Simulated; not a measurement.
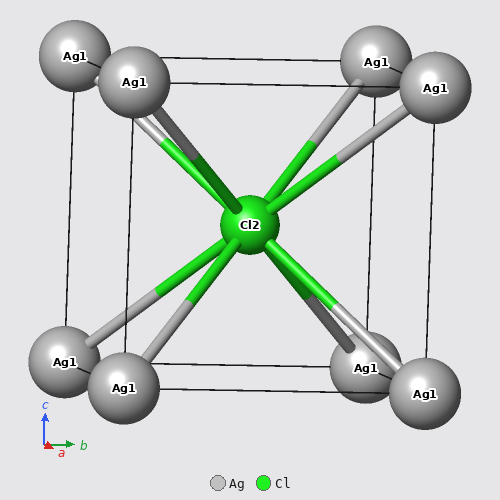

The system is AgCl (Pm-3m, No. 221; 2 atoms in the cell); the picture shows the reference structure. The energy is mapped over two homogeneous strains (x, y and z along the cube axes). First axis: engineering shear strain xz. Second axis: engineering shear strain yz. Nothing is relaxed (symmetry fixes all fractional coordinates). Grid: 9 × 9 points; 15 points were computed and 66 follow by symmetry. Points are written as (first, second). Energies: meV/atom, counted from the lowest grid point. 69 points of the grid have a gap on the k-mesh. The calculation used an electronic-structure code, DFT PBEsol, scalar-relativistic, plane waves, PAW. Settings: cutoff 420 eV, k-mesh 10×10×10, gaussian smearing 0.05 eV, no spin polarisation.

Its coordinates:

```yaml
crystal:
  lattice:
    - [3.33116, 0.00000, 0.00000]
    - [0.00000, 3.33116, 0.00000]
    - [0.00000, 0.00000, 3.33116]
  atoms:
    - { symbol: Ag, position: [0.00000, 0.00000, 0.00000] }
    - { symbol: Cl, position: [0.50000, 0.50000, 0.50000] }
```

The input of one point:

```yaml
crystal:
  lattice:
    - [3.3311591989, 0.0, -0.3664275119]
    - [0.0, 3.3311591989, -0.1832137559]
    - [-0.3664275119, -0.1832137559, 3.3311591989]
  atoms:
    - { symbol: Ag, position: [0.0, 0.0, 0.0] }
    - { symbol: Cl, position: [0.5, 0.5, 0.5] }
basis:
  ecutwfc: 420
kpoints:
  mp_grid: { grid: [10, 10, 10] }
hamiltonian:
  xc: pbesol
scf:
  occupations: { method: gaussian, width: 0.05 }
output:
  forces: true
  stress: true
  eigenvalues: true
  write_density: true
  write_potential: true
  elf: true
  volumetric_format: npy
```

Range: engineering shear strain xz from −22.0 to 22.0 %; engineering shear strain yz from −22.0 to 22.0 %.

What landscape does the calculation give?

The lowest grid point is at (−22.0 %, −11.0 %). On the interpolated surface the minimum lies inside the range, at about (−17.7 %, −17.0 %). The same energy is found, by symmetry, at (−22.0 %, 11.0 %); (−11.0 %, −22.0 %); (−11.0 %, 22.0 %). The reference structure, at (0.0 %, 0.0 %), is a maximum of this map. The highest grid point, (0.0 %, 0.0 %), lies 20.6 meV/atom above the lowest. The reference (Pm-3m) is not the lowest structure on this map: a distortion lowers the energy (space group P-1 at the lowest grid point).

```
second ↓, first →  −22.0  −16.5  −11.0  −5.5   0.0   5.5  11.0  16.5  22.0
             22.0    8.2    1.4    0.0   0.5   0.9   0.5   0.0   1.4   8.2
             16.5    1.4    0.0    2.3   5.1   6.2   5.1   2.3   0.0   1.4
             11.0    0.0    2.3    7.2  11.5  13.1  11.5   7.2   2.3   0.0
              5.5    0.5    5.1   11.5  16.6  18.6  16.6  11.5   5.1   0.5
              0.0    0.9    6.2   13.1  18.6  20.6  18.6  13.1   6.2   0.9
             −5.5    0.5    5.1   11.5  16.6  18.6  16.6  11.5   5.1   0.5
            −11.0    0.0    2.3    7.2  11.5  13.1  11.5   7.2   2.3   0.0
            −16.5    1.4    0.0    2.3   5.1   6.2   5.1   2.3   0.0   1.4
            −22.0    8.2    1.4    0.0   0.5   0.9   0.5   0.0   1.4   8.2
```

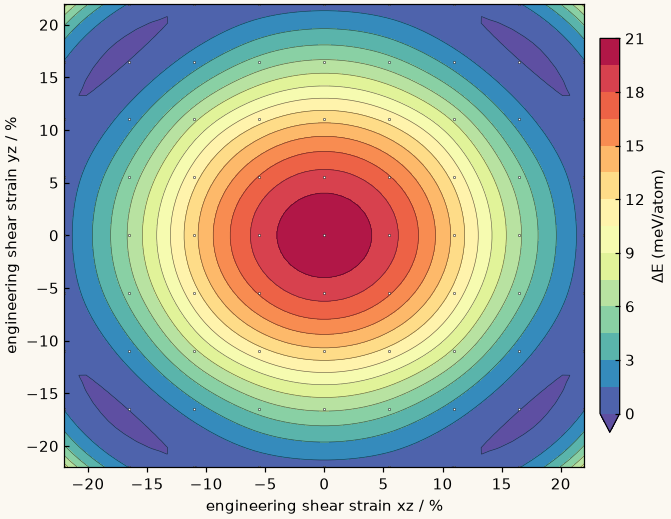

Drawn: filled contours, dots at the grid points. Between grid points the surface is interpolated.

The whole map (15 points run) took 2.6 min on 1 thread of Arm Neoverse V1 (shared host).
